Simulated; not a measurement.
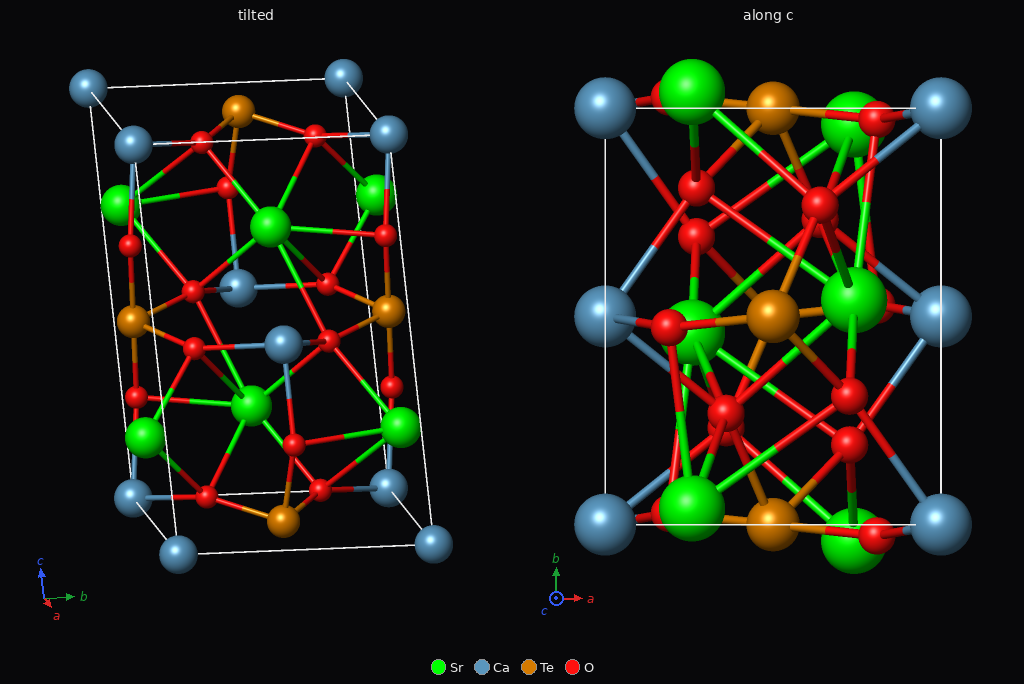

Ball-and-stick drawing of the structure, looking slightly off an axis and along the c axis. The conventional unit cell is outlined; an atom on or near a face, edge or corner is repeated at each equivalent position.

The cell is given by a = 5.84 Å, b = 5.93 Å, c = 10.13 Å, α = 90.00°, β = 124.99°, γ = 90.00°.

Formula?

Answer. Sr₂CaTeO₆. The cell holds 4 Sr, 2 Ca, 2 Te, 12 O, counting shared atoms by their share.

Space group?

Answer. P2_1/c (No. 14).

Source of the structure: a structure listed in the Materials Project. It is drawn as it came out of a relaxation with the program, DFT, PBE, plane waves, PAW.

Cost: the PBE relaxation behind this (20 atoms in its input) took 12 s of wall time on one NVIDIA H100 GPU, with 2 threads of AMD EPYC 7R13 (Zen 3). The host was shared with other jobs. The program was a development build.
